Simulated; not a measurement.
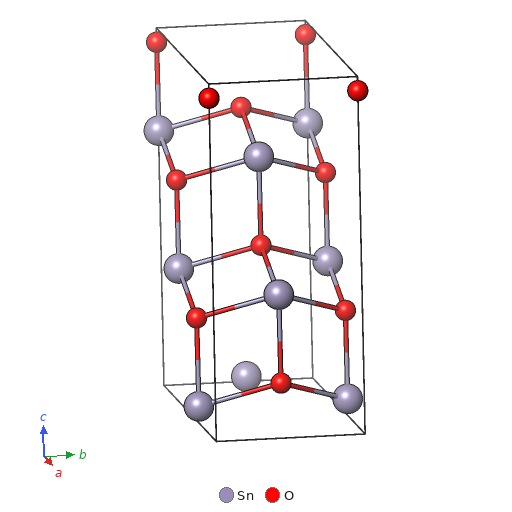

System: SnO, space group P4/nmm (No. 129). The picture shows the cell.

Structure:
```
CELL_PARAMETERS angstrom
-3.80200 0.00000 4.83600
0.00000 -3.80200 0.00000
7.60400 0.00000 4.83600
ATOMIC_POSITIONS crystal
Sn 0.15900 0.50000 0.03975
Sn 0.82567 0.50000 0.37308
Sn 0.49233 0.50000 0.70642
Sn 0.34100 0.00000 0.38075
Sn 0.00767 0.00000 0.71408
Sn 0.67433 0.00000 0.04742
O 0.00000 0.00000 0.96025
O 0.66667 0.00000 0.29358
O 0.33333 0.00000 0.62692
O 0.83333 0.50000 0.12692
O 0.50000 0.50000 0.46025
O 0.16667 0.50000 0.79358
```

Method: rigid slide of a crystal across a plane by tilting cell vector c, one fault a cell, unrelaxed, by plane-wave density functional theory with PAW datasets, free energies less that of the undisturbed cell; scalar-relativistic. Level: LDA, no spin polarisation.

| setting | value |
| --- | --- |
| wave cutoff | 420 eV |
| k mesh | 6×9×4 |
| occupations | Gaussian |
| smearing width | 0.03 eV |
| k shift | (0, 0, 0) (mesh steps) |
| start | as given |
| height of the cut | 0 (fraction of cell vector c) |
| slip vector | (1, -1) (multiples of cell vectors a and b) |

Describe the result: the fault energy and shear traction against slip. The slip takes the values 0.0, 0.1, 0.2, 0.3, 0.4, 0.5, 0.6, 0.7, 0.8, 0.9.

The highest fault energy among the points, a lower bound to the barrier to rigid slip along this vector, is 9720 mJ/m² at slip 0.3; a local minimum of 1900 mJ/m² at slip 0.5 lies on this line, which needn't make it a metastable fault. The shear traction goes from 0 GPa at slip 0.0 to −54 GPa at 0.9, not monotonically, with a high of 113 GPa at 0.2 and a low of −102 GPa at 0.3. The spacing at cut is 0.713 Å.

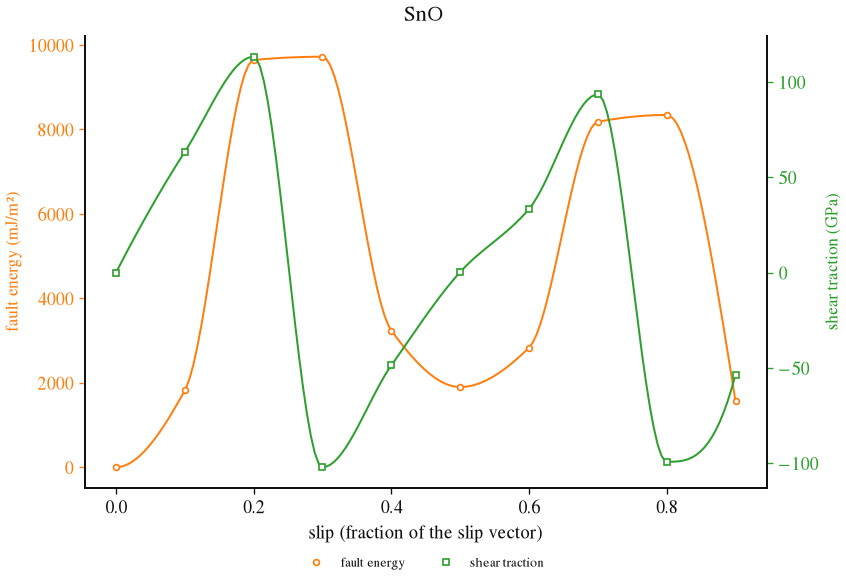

Limits of the calculation: atoms far too close at some points of the scan; gap closes along the scan on a mesh chosen for the insulator; narrow smearing for a metal; odd k mesh can miss points on the zone edge; reference crystal is not relaxed.

Cost: 10 of the runs behind this (LDA single point; inputs of 12 atoms) took 12 to 39 s of wall time each (median 25 s), on 2 threads of AMD EPYC 9R45 (Zen 5). Launch command: `dft run input.yaml --threads 2 --pin off --max-ram 5120MiB --backend cpu --events-out ev --progress --plain --runs-dir out`. The hosts were shared, and the program was a development build.
